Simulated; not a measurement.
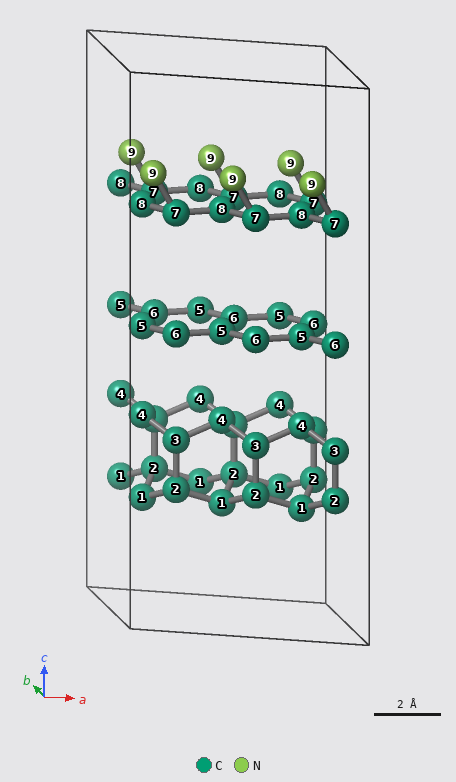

Fig. 1: The input geometry (ball-and-stick view of the 3 × 2 repeat of the cell, with the vacuum cut short, seen slightly off an axis; atoms are numbered from 1 in the order of the input). An atom can appear more than once, as a periodic image. Near neighbours in the periodic cell (some may lie outside the picture): C has 3 C at 1.44 to 1.53 Å; C has 4 C at 1.53 to 1.56 Å; C has 3 C at 1.44 Å and 1 N at 1.49 Å; N has 1 C at 1.49 Å.

## Run report: C$_{8}$N, geometry relaxation (part 1 of 4)

System: C$_{8}$N (slab, 9 atoms in the cell).
Method: DFT PBEsol, scalar-relativistic, plane waves, PAW, spin-polarised.

The structure derives from an entry of the Crystallography Open Database. The input holds or restrains some coordinates. It belongs to a series of runs on one base structure; here: N over the place (0/4, 2/4) of the surface cell, its height relaxed. Figures and captions count atoms from 1; the log counts them from 0 in places.

### The input
```yaml
crystal:
  lattice:
    - [2.4988149563, 0.0, 0.0]
    - [-1.2494074781, 2.1640372315, 0.0]
    - [0.0, 0.0, 25.763868273]
  atoms:
    - { symbol: C, position: [0.3333333333, 0.6666666667, 0.3299194015] }
    - { symbol: C, position: [0.6666666667, 0.3333333333, 0.3502041956] }
    - { symbol: C, position: [0.6666666667, 0.3333333333, 0.4106688376] }
    - { symbol: C, position: [0.3333333333, 0.6666666667, 0.4309536318] }
    - { symbol: C, position: [0.3333333333, 0.6666666667, 0.5397810204] }
    - { symbol: C, position: [0.6666666667, 0.3333333333, 0.5403661502] }
    - { symbol: C, position: [0.6666666667, 0.3333333333, 0.6885463836] }
    - { symbol: C, position: [0.3333333333, 0.6666666667, 0.6885498352] }
    - { symbol: "N", position: [0.3333333333, 1.1666666667, 0.7390080966], spin: 3.0 }
basis:
  ecutwfc: 420
kpoints:
  mp_grid: { grid: [12, 12, 1] }
hamiltonian:
  xc: pbesol
scf:
  occupations: { method: gaussian, width: 0.05 }
output:
  forces: true
  eigenvalues: true
  populations: true
  write_density: true
  write_potential: true
  elf: true
  volumetric_format: npy
magnetization:
  spin_polarized: true
relax:
  adjacent_minimum: "off"
  f_tol: 0.02
  max_steps: 25
  constraints: [{ sites: [0, 1, 2, 3, 4, 5, 6, 7] }, { site: 8, fix: xy }]
efield:
  axis: 3
  dipole_correction: true
  ramp_width: 0.04
```

Machine: 2 threads of AMD EPYC (Zen 5), 32 GiB of memory available, shared host.

Run as:
```bash
dft run input.yaml --threads 2 --pin off --max-ram 5120MiB --backend cpu --events-out ev --progress --plain --runs-dir out
```

### Log
```
Engine: dft, x86_64-unknown-linux-gnu
Pseudopotentials: kind: paw
Pseudopotential: C, paw, valence charge 4, recommended cutoff 420 eV (normal), C.paw
Pseudopotential: N, paw, valence charge 5, recommended cutoff 420 eV (normal), N.paw
Functional definition: PBEsol
  exchange = pbesol_x
  correlation = pbesol_c
Crystal: 9 atoms, lattice volume = 139.319 Å³
Basis set: ecut = 420 eV, 2697 PW (Γ), exchange–correlation on 36×36×360 points (8 copies of the dense FFT grid, shifted against one another)
Bands: 29, of which v1, the nominal top of the filled ones, is band 19 counted from 1 (18 counted from 0)
Symmetry: 2 space group operations
k-points: 43 of 144 (time reversal used)
Non-local potential: C, projectors of the file, l = 0: 2, l = 1: 2, l = 2: 1
Non-local potential: N, projectors of the file, l = 0: 2, l = 1: 2, l = 2: 1
PAW form: soft (Blöchl's): semilocal exchange-correlation on the pseudo side does not see the compensation charge
PAW frozen core: C, regenerated for the run's functional, and the local potential with it (the file was generated under x = pbe(κ = 0.804, μ = 0.2195149727645171), c = pbe(β = 0.06672455060314922))
PAW frozen core: N, regenerated for the run's functional, and the local potential with it (the file was generated under x = pbe(κ = 0.804, μ = 0.2195149727645171), c = pbe(β = 0.06672455060314922))
PAW one-centre angular grid: C, 110 points (default); XC on 64 Gauss nodes
PAW one-centre angular grid: N, 110 points (default); XC on 64 Gauss nodes
Starting moments: Σ|m| = 3 μB on 1 of 9 sites
Initial wavefunctions: pseudopotential atomic-orbital guess
Functional: x = pbesol(κ = 0.804, μ = 0.12345679012345678), c = pbesol(β = 0.046)
```

Time and hardware: the PBEsol relaxation behind this (9 atoms in its input) took 79 s (wall time) on 2 threads of AMD EPYC 9R45 (Zen 5). The machine was shared, and the program was a development build.
